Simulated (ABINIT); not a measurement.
Input

```
ndtset 2

pp_dirpath "./"
pseudos "Ir.upf"

acell 3*1.0 Angstrom
rprim
     0.0000000000     1.9156000000     1.9156000000
     1.9156000000     0.0000000000     1.9156000000
     1.9156000000     1.9156000000     0.0000000000
ntypat 1
znucl 77
natom 1
typat 1
xred
     0.0000000000     0.0000000000     0.0000000000

ecut 28.0

ixc 7

occopt 3
tsmear 0.05 eV

nstep 100

iomode 3
prtwf 0
prteig 0
prtebands 0
enunit 1
prtden1 1
prtvha1 1
prtvclmb1 1
prtpot1 1
prtelf1 1

kptopt1 1
ngkpt1 12 12 12
nshiftk1 1
shiftk1 0.0 0.0 0.0
nband1 13
tolvrs1 1.0e-10

iscf2 -2
getden2 1
nband2 19
nbdbuf2 4
tolwfr2 1.0e-11
kptopt2 -9
ndivsm2 6
prteig2 1
kptbounds2
     0.0000000000     0.0000000000     0.0000000000
     0.5000000000     0.0000000000     0.5000000000
     0.5000000000     0.2500000000     0.7500000000
     0.3750000000     0.3750000000     0.7500000000
     0.0000000000     0.0000000000     0.0000000000
     0.5000000000     0.5000000000     0.5000000000
     0.6250000000     0.2500000000     0.6250000000
     0.5000000000     0.2500000000     0.7500000000
     0.5000000000     0.5000000000     0.5000000000
     0.3750000000     0.3750000000     0.7500000000
```

Run with:

```sh
abinit run.abi > log 2>&1
```

Below, planes, directions and counts refer to the conventional cell (a = 3.83 Å, b = 3.83 Å, c = 3.83 Å, α = 90.00°, β = 90.00°, γ = 90.00°).

Space group Fm-3m; computed pressure about −9 GPa in this cell.

All numbers below come from ABINIT 10.8.3, Kohn-Sham DFT of a periodic cell, LDA, PseudoDojo NC SR LDA v0.4.1 standard.

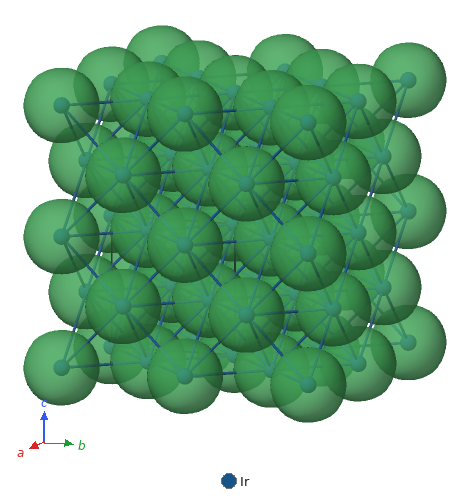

Ir. Isosurface of the valence charge density (pseudo) at 0.6 e/Å³ (green), seen slightly off an axis. Sticks mark near contacts.

Core electrons are replaced by pseudopotentials, and the valence fields are smoothed inside the atomic spheres.

What does this surface tell about the bonding?

Answer. At this value the density breaks into separate islands; it holds about 80 % of the electrons treated as valence. It bridges none of the near contacts. It is pinched off along the shortest Ir–Ir (2.71 Å) contacts. On the grid the lowest density along these lines, outside the cores, is 0.46 e/Å³ (Ir–Ir, 2.71 Å).

The LDA band structure behind this needed 36 s of wall time on one thread of Arm Neoverse V1. The host was shared with other jobs.
